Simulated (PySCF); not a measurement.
**A series of single points on Al**

System: Al (1 atom in the cell).
Method: Kohn-Sham DFT of a periodic cell in Gaussian orbitals, PBE, DZVP-MOLOPT-SR/GTH-PBE, no spin polarisation (PySCF 2.14.0).

The 7 runs differ only in the geometry, by an even scaling of the cell at fixed fractional positions. The structure derives from a Materials Project entry.

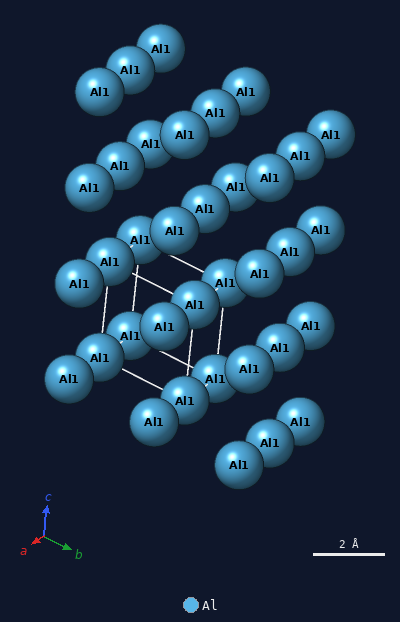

Figure 1. The structure of run 4 (spheres-only view of the cell of the calculation, repeated 2 × 2 × 3, seen slightly off an axis; atoms are numbered from 1 in the order of the input).

## Input of run 4
```python
import json
import numpy as np
from pyscf.pbc import gto, scf, dft, df

cell = gto.Cell()
cell.a = '''
 -1.5912186900    1.5912186900    1.5912186900
  1.5912186900   -1.5912186900    1.5912186900
  1.5912186900    1.5912186900   -1.5912186900'''
cell.atom = '''
Al   0.0000000000    0.0000000000    0.0000000000'''
cell.unit = 'A'
cell.basis = 'DZVP-MOLOPT-SR-GTH-q3'
cell.pseudo = 'GTH-PBE-q3'
cell.ke_cutoff = 50  # hartree
cell.exp_to_discard = 0.02
cell.precision = 1e-08
cell.space_group_symmetry = True
cell.symmorphic = False
cell.max_memory = 2940  # MB
cell.verbose = 4
cell.build()

res = {}
kpts = cell.make_kpts([12, 12, 12], space_group_symmetry=True, time_reversal_symmetry=True)
cell.space_group_symmetry = False  # the mesh holds the operations; no search on the supercells of the integral code
mf = dft.KRKS(cell, kpts, xc='pbe')
mf = mf.multigrid_numint()
mf = mf.smearing(sigma=0.00183747, method='fermi')  # hartree
mf.conv_tol = 1e-07
mf.max_cycle = 60

mf.kernel()
res.update(converged=bool(mf.converged), e_tot=mf.e_tot, nelec=cell.nelectron, nao=cell.nao, mesh=list(map(int, cell.mesh)), a=cell.lattice_vectors().tolist(), coords=cell.atom_coords().tolist(),
           mo_energy=[np.real(x).tolist() for x in mf.mo_energy], mo_occ=[np.real(x).tolist() for x in mf.mo_occ])
res.update(e_free=mf.e_free, e_zero=mf.e_zero)
res.update(kpts=kpts.kpts_scaled_ibz.tolist(), weights=kpts.weights_ibz.tolist())
res['parts'] = {k: float(np.real(v)) for k, v in mf.scf_summary.items() if np.isscalar(v)}
json.dump(res, open('results.json', 'w'))
if not mf.converged:
    raise SystemExit('SCF not converged')

print('levels (eV)')
for i, kp in enumerate(res['kpts'][:40]):
    print('k %7.4f %7.4f %7.4f  ' % tuple(kp), ' '.join('%.3f' % (x * 27.211386) for x in res['mo_energy'][i][:7]))

mf = mf.to_khf()  # unfold to the whole mesh
kpts = mf.kpts
# Mulliken populations
dm, s = np.asarray(mf.make_rdm1()), np.asarray(mf.get_ovlp())
sites = cell.aoslice_by_atom()[:, 2:]
tot = np.einsum('kij,kji->i', dm, s).real / len(kpts)
res['mulliken'] = [cell.atom_charge(i) - tot[a0:a1].sum() for i, (a0, a1) in enumerate(sites)]
print('Mulliken charges', np.round(res['mulliken'], 5))

# density of states, Gaussians of 0.15 eV
e = np.asarray(mf.mo_energy).real.reshape(1, -1) * 27.211386
ef = mf.get_fermi()
ef = np.max(ef) * 27.211386
x = np.arange(-15, 10.01, 0.1) + round(ef, 1)
dos = np.exp(-((x[:, None, None] - e) / 0.15) ** 2 / 2).sum(-1).T / (0.15 * np.sqrt(2 * np.pi) * len(kpts)) * 2
res.update(dos_e=x.tolist(), dos=dos.tolist())
for a, b in zip(x[::5], dos.T[::5]):
    print('%8.2f' % a, ' '.join('%9.4f' % y for y in b))

# density on a uniform mesh
grids = dft.gen_grid.UniformGrids(cell)
grids.mesh = [15, 15, 15]
grids.build()
ni = dft.numint.KNumInt()
rho = [ni.get_rho(cell, x, grids, kpts) for x in [dm]]
np.save('rho.npy', np.reshape(rho, (-1, *grids.mesh)))
res['done'] = True
json.dump(res, open('results.json', 'w'))
```

Command:
```bash
OMP_NUM_THREADS=2 python -u run.py > log
```

Run 3 has the same physical settings and fractional positions; its lattice vectors (Å) are:
```
  -1.580539    1.580539    1.580539
   1.580539   -1.580539    1.580539
   1.580539    1.580539   -1.580539
```

## Results, with one run withheld

| run | volume per atom (Å³) | free energy per atom, from the lowest run given (meV) |
| --- | --- | --- |
| 1 | 15.149 | 43.29 |
| 2 | 15.471 | 27.42 |
| 3 | 15.793 | ? |
| 4 | 16.116 | 7.22 |
| 5 | 16.438 | 2.14 |
| 6 | 16.760 | 0.00 |
| 7 | 17.083 | 0.55 |

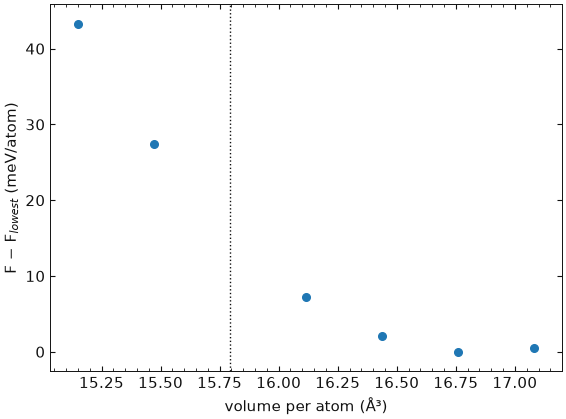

Figure 2. Free energy per atom of the runs given; the dotted line marks run 3.

What should run 3 give?

A cubic polynomial in V^(−2/3) (the Birch–Murnaghan form), fitted to the 6 runs given, misses them by at most 0.01 meV per atom. With x = V^(−2/3) − 0.15654 Å⁻², it reads F = 6.6036 + 3041.2 x + 3.4583e+05 x² + 1.7418e+05 x³ (meV per atom). At run 3 it gives 15.54 meV per atom, and the run itself gives 15.54. The fit has its minimum at 16.853 Å³ per atom, where V d²F/dV² gives 67.2 GPa: the bulk modulus at this level, since symmetry fixes the shape and the positions.

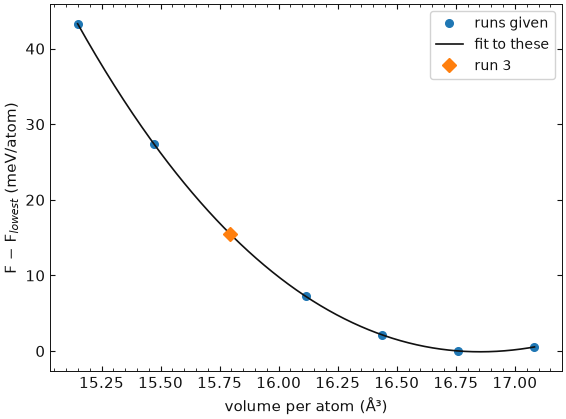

Figure 3. The fit and the withheld run.

## Output, shortened to warnings, some set-up lines, iterations and results (run 3)
```
k-points in IBZ                         weights
[...]
cycle= 1 E= -2.06691702676333  delta_E= 0.0266  |g|= 0.0588  |ddm|= 16.7
cycle= 2 E= -2.06693376744443  delta_E= -1.67e-05  |g|= 0.00105  |ddm|= 0.773
cycle= 3 E= -2.06693375549417  delta_E= 1.2e-08  |g|= 2.97e-05  |ddm|= 0.0139
    sigma = 0.00183747  Optimized mu = 0.310543338184  entropy = 0.0830228472892
nelec by numeric integration = 3.0000000000000253
    Total E(T) = -2.06693375621513  Free energy = -2.06708630820634  E0 = -2.06701003221074
Extra cycle  E= -2.06693375621513  delta_E= -7.21e-10  |g|= 5.65e-07  |ddm|= 0.000443
converged SCF energy = -2.06693375621513
levels (eV)
k  0.0000  0.0000  0.0000   -2.984 22.132 22.132 22.132 23.945 23.945 23.945
k  0.5000  0.5000 -0.0000   3.940 4.521 17.123 17.160 19.286 21.432 30.482
k  0.5000  0.5000  0.5000   10.469 10.469 10.469 11.566 11.566 14.438 34.860
k  0.5833  0.4167 -0.0000   2.032 6.797 17.276 17.402 19.492 21.645 29.968
k  0.5833  0.5000  0.5000   8.725 9.205 10.648 12.436 13.880 15.466 33.132
k  0.5833  0.5833  0.4167   6.897 10.827 10.827 12.054 13.747 17.255 33.212
k  0.6667  0.3333 -0.0000   0.240 9.699 17.738 18.113 20.112 22.252 29.020
k  0.6667  0.5000  0.4167   7.064 9.111 9.771 14.338 15.211 17.476 30.488
k  0.6667  0.5000  0.5000   6.996 7.631 11.186 13.325 17.140 17.924 29.634
k  0.6667  0.5833  0.4167   5.173 9.769 11.366 13.458 15.455 19.995 29.798
k  0.6667  0.6667  0.3333   3.422 11.908 11.908 13.569 15.048 22.558 29.723
k  0.6667  0.6667  0.6667   6.230 6.230 7.357 15.936 25.466 26.062 26.062
k  0.7500  0.2500  0.0000   -1.167 12.978 18.513 19.226 21.120 23.170 27.913
k  0.7500  0.4167  0.4167   7.380 7.380 8.475 17.585 17.585 18.412 27.241
k  0.7500  0.5000  0.4167   5.541 7.921 10.266 15.573 18.105 20.352 27.085
k  0.7500  0.5000  0.5000   5.654 6.310 12.088 14.394 20.649 20.795 25.953
k  0.7500  0.5833  0.3333   3.617 10.276 10.867 15.737 16.490 22.694 27.188
k  0.7500  0.5833  0.4167   3.810 8.506 12.270 14.640 18.726 22.878 26.124
k  0.7500  0.6667  0.3333   2.040 11.308 12.818 15.335 17.106 25.143 26.560
k  0.7500  0.6667  0.5833   4.374 6.770 9.222 16.122 24.029 25.744 27.757
k  0.7500  0.7500  0.2500   0.645 13.740 13.740 16.246 16.978 26.402 27.410
k  0.7500  0.7500  0.5000   2.429 9.118 9.923 16.501 24.255 24.296 28.946
k  0.7500  0.7500  0.7500   7.382 7.382 7.382 9.093 31.100 31.100 32.597
k  0.8333  0.1667  0.0000   -2.177 16.659 19.606 20.543 22.372 24.419 26.406
k  0.8333  0.4167  0.4167   6.037 6.634 8.856 18.797 20.791 21.212 24.009
k  0.8333  0.5000  0.3333   4.196 8.536 9.334 18.915 19.124 22.773 24.415
k  0.8333  0.5000  0.4167   4.379 6.801 11.371 16.804 21.264 23.112 24.125
k  0.8333  0.5000  0.5000   4.700 5.327 13.363 15.860 22.598 22.838 24.707
k  0.8333  0.5833  0.3333   2.434 9.447 11.767 17.286 19.654 23.668 25.738
k  0.8333  0.5833  0.4167   2.825 7.564 13.549 16.103 21.926 22.781 25.623
k  0.8333  0.5833  0.5833   4.511 5.121 11.818 16.480 22.223 25.449 28.734
[...]
```

Timing: 7 timed runs behind this needed 74 to 83 s of wall time each (median 79 s), on 2 threads of Arm Neoverse V2. The hosts were shared with other jobs.
